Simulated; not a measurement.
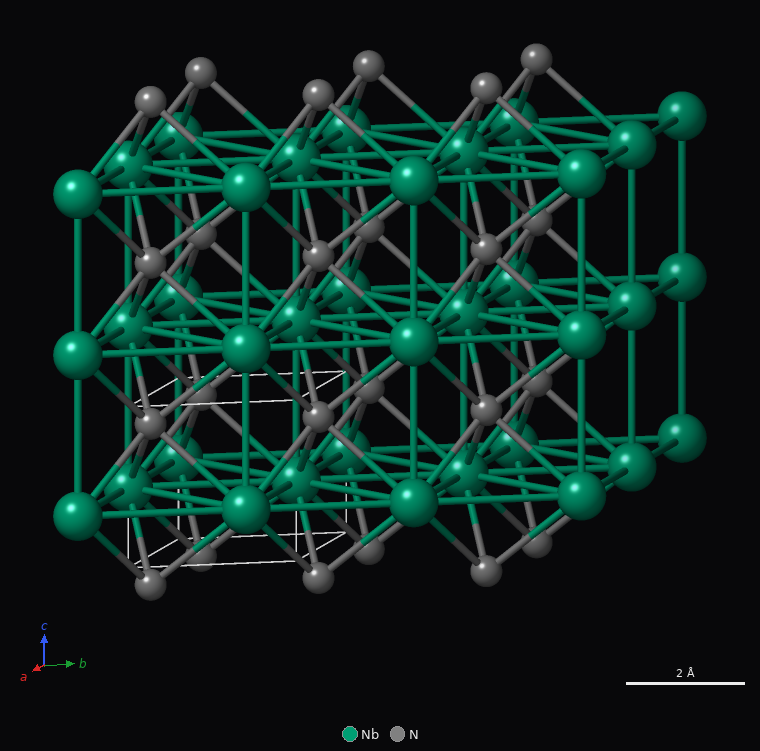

Fig. 1: The input geometry (ball-and-stick view of the cell of the calculation, repeated 2 × 3 × 3, seen slightly off an axis). Near neighbours in the crystal (not all of them lie inside the picture): Nb has 6 N at 2.20 Å and 8 Nb at 2.79 to 2.94 Å; N has 6 Nb at 2.20 Å.

Single-point calculation of NbN (part 1 of 3)

NbN (P-6m2, 2 atoms in the cell), computed with DFT r2SCAN, scalar-relativistic, plane waves, PAW, spin-polarised.

The structure derives from an entry of the Crystallography Open Database. It belongs to a series of runs on one base structure; here: random orbitals: harmonics, high filling.

**What the program printed**
```
Warning: crystal.symmetry: narrowed to the stabiliser of the occupation matrices — unitary ops 12 → 4; lowered by the specified shell (site 0, l: d); largest admitted image defect 1.9e-9, smallest excluded 7.1e-1 — at a splitting's scale: the group the occupation matrices' own texture admits
Nb: projections on atomic orbitals take those of the free atom [Ar 3d10] 4s2 4p6 4d4 5s1, of charge +0.00 (hamiltonian.pseudopotentials.projection_atoms); the dataset's partial waves leave at most 4.9e-6 of an orbital's norm unspanned inside its sphere
N: projections on atomic orbitals take those of the free atom [He] 2s2 2p3, of charge +0.00 (hamiltonian.pseudopotentials.projection_atoms); the dataset's partial waves leave at most 9.3e-9 of an orbital's norm unspanned inside its sphere
Engine: dft, aarch64-unknown-linux-gnu
Pseudopotentials: kind: paw
Pseudopotential: Nb, paw, valence charge 13, recommended cutoff 500 eV (meta_gga), Nb.paw
Pseudopotential: N, paw, valence charge 5, recommended cutoff 500 eV (meta_gga), N.paw
Functional definition: r2SCAN
  parameter k0 = 0.174
  parameter k1 = 0.065
  parameter a1 = 4.9479
  exchange = r2scan_x(k0 = k0, k1 = k1, a1 = a1)
  correlation = r2scan_c
Crystal: 2 atoms, lattice volume = 20.885 Å³
Basis set: ecut = 500 eV, 527 PW (Γ), exchange–correlation on 96×96×96 points (64 copies of the dense FFT grid, shifted against one another)
Bands: 14, of which v1, the nominal top of the filled ones, is band 9 counted from 1 (8 counted from 0)
Symmetry: 4 space group operations
k-points: 64 of 343 (time reversal used)
Non-local potential: Nb, projectors of the file, l = 0: 3, l = 1: 2, l = 2: 2, l = 3: 1
Non-local potential: N, projectors of the file, l = 0: 2, l = 1: 2, l = 2: 1
PAW form: soft (Blöchl's): semilocal exchange-correlation on the pseudo side does not see the compensation charge
PAW frozen core: Nb, regenerated for the run's functional (the file was generated under x = pbe(κ = 0.804, μ = 0.2195149727645171), c = pbe(β = 0.06672455060314922))
PAW frozen core: N, regenerated for the run's functional (the file was generated under x = pbe(κ = 0.804, μ = 0.2195149727645171), c = pbe(β = 0.06672455060314922))
PAW one-centre angular grid: Nb, 590 points (default); XC on 160 Gauss nodes
PAW one-centre angular grid: N, 302 points (default); XC on 160 Gauss nodes
Initial density: superposition of atomic densities (chi_scale 0.1, normalization cell, long waves kept (reshape's long-wave potential 0.00 eV rms))
Starting moments: Σ|m| = 2 μB on 1 of 2 sites
Initial wavefunctions: pseudopotential atomic-orbital guess
Functional: x = r2scan, c = r2scan; τ floored in thin density (d = 2e-4 eV/Å³)
```

Timing: the run behind this (2 atoms in its input) took 25 s (wall time) on 2 threads of Arm Neoverse V1, with a peak memory of 0.4 GiB. Command: `dft run input.yaml --threads 2 --pin off --max-ram 3072MiB --backend cpu --events-out ev --progress --plain --runs-dir out`. The host was shared with other jobs. The program was a development build.
